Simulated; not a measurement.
GaP: several calculations on one system

## 1. One mode

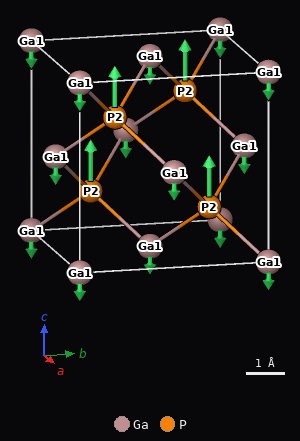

One vibrational mode of crystalline GaP relaxed at 25 GPa at the zone centre. The green arrows are the displacements of the atoms (eigenvector over the root of the mass), of arbitrary overall length and sign. The picture is a ball-and-stick view of the conventional cell (4 times the calculation's cell), seen slightly off an axis. Lengths and directions refer to the drawn axes.

Level of theory: DFT PBE, scalar-relativistic, plane waves, PAW.

Input
```yaml
crystal:
  lattice:
    - [0.0, 2.5701805634, 2.5701805634]
    - [2.5701805634, 0.0, 2.5701805634]
    - [2.5701805634, 2.5701805634, 0.0]
  atoms:
    - { symbol: Ga, position: [0.0, 0.0, 0.0] }
    - { symbol: P, position: [0.75, 0.75, 0.75] }
basis:
  ecutwfc: 420
kpoints:
  mp_grid: { grid: [10, 10, 10] }
hamiltonian:
  xc: pbe
scf:
  occupations: { method: fixed }
output:
  eigenvalues: true
phonons:
  method: dfpt
  dielectric: true
  rigid_motions: translations
  eigenvectors: true
```

Command:
```bash
dft run input.yaml --threads 1 --pin off --max-ram 3072MiB --backend cpu --events-out ev --progress --plain --runs-dir out
```

Frequencies are those without the non-analytic (LO–TO) term.

### Describe the mode and give its frequency.

This is the T₂ mode (triply degenerate; one member of the set is drawn) at 441 cm⁻¹, the only optical level, infrared- and Raman-active by symmetry. The P sublattice moves against the Ga sublattice, along c; the kinetic energy is shared as P 69 %, Ga 31 %. Its infrared intensity is 11 (D/Å)²/amu for the set. The value is the transverse one; the longitudinal partner lies at 467 cm⁻¹.

## 2. One mode

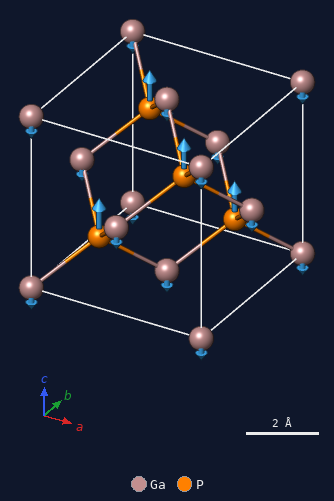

One vibrational mode of solid GaP relaxed at −3 GPa at the zone centre. The blue arrows give the relative displacements of the atoms. A ball-and-stick model of the conventional cell (4 times the calculation's cell), seen from a free direction. Lengths and directions refer to the drawn axes.

These are results of DFT PBEsol, scalar-relativistic, plane waves, PAW, not measurements. (plane-wave cutoff 420 eV; k-point mesh 8 × 8 × 8; occupations fixed; target pressure -3 GPa; no spin polarisation)

Frequencies are those without the non-analytic (LO–TO) term.

Give the symmetry, activity and frequency of this mode.

This is the T₂ mode (triply degenerate; one member of the set is drawn) at 341 cm⁻¹, the only optical level, infrared- and Raman-active by symmetry. The P sublattice moves against the Ga sublattice, along c; the kinetic energy is shared as P 69 %, Ga 31 %. Its infrared intensity is 15 (D/Å)²/amu for the set. The value is the transverse one; the longitudinal partner lies at 374 cm⁻¹.

## 3. Softest mode

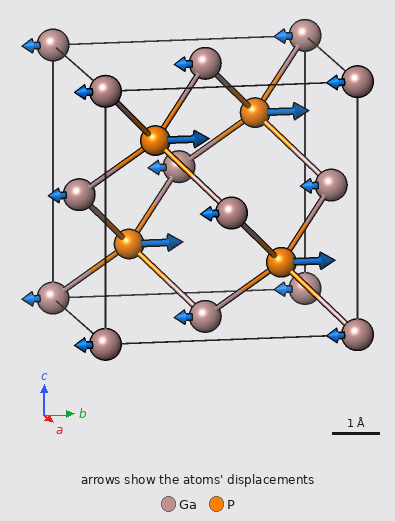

The lowest optical mode of solid GaP relaxed at −1 GPa, space group F-43m (No. 216), at the zone centre. The blue arrows give the relative displacements of the atoms. The picture is a ball-and-stick view of the conventional cell (4 times the calculation's cell), seen slightly off an axis. Lengths and directions refer to the drawn axes.

These are results of an electronic-structure code, DFT PBE, scalar-relativistic, plane waves, PAW, not measurements.

Input file:
```yaml
crystal:
  lattice:
    - [0.0, 2.765255378, 2.765255378]
    - [2.765255378, 0.0, 2.765255378]
    - [2.765255378, 2.765255378, 0.0]
  atoms:
    - { symbol: Ga, position: [0.0, 0.0, 0.0] }
    - { symbol: P, position: [0.75, 0.75, 0.75] }
basis:
  ecutwfc: 420
kpoints:
  mp_grid: { grid: [8, 8, 8] }
hamiltonian:
  xc: pbe
scf:
  occupations: { method: fixed }
output:
  eigenvalues: true
phonons:
  method: dfpt
  dielectric: true
  rigid_motions: translations
  eigenvectors: true
```

Launched with:
```bash
dft run input.yaml --threads 1 --pin off --max-ram 3072MiB --backend cpu --events-out ev --progress --plain --runs-dir out
```

Frequencies are those without the non-analytic (LO–TO) term.

### Is the structure stable against all modes at this point?

Yes: this softest mode has a real frequency, and so have all others here. That speaks for this wave vector alone: the rest of the zone isn't judged here. This is the T₂ mode (triply degenerate; one member of the set is drawn) at 339 cm⁻¹, the only optical level, infrared- and Raman-active by symmetry. The P sublattice moves against the Ga sublattice, along b; the kinetic energy is shared as P 69 %, Ga 31 %. Its infrared intensity is 16 (D/Å)²/amu for the set. The value is the transverse one; the longitudinal partner lies at 374 cm⁻¹.

Wall times: PBEsol phonon run, 59 s; PBE phonon run (2 runs), 52 to 87 s each. They ran on one thread of Arm Neoverse V1 or Arm Neoverse V2. Each time covers all that its run computed. The hosts were shared, and the program was a development build.
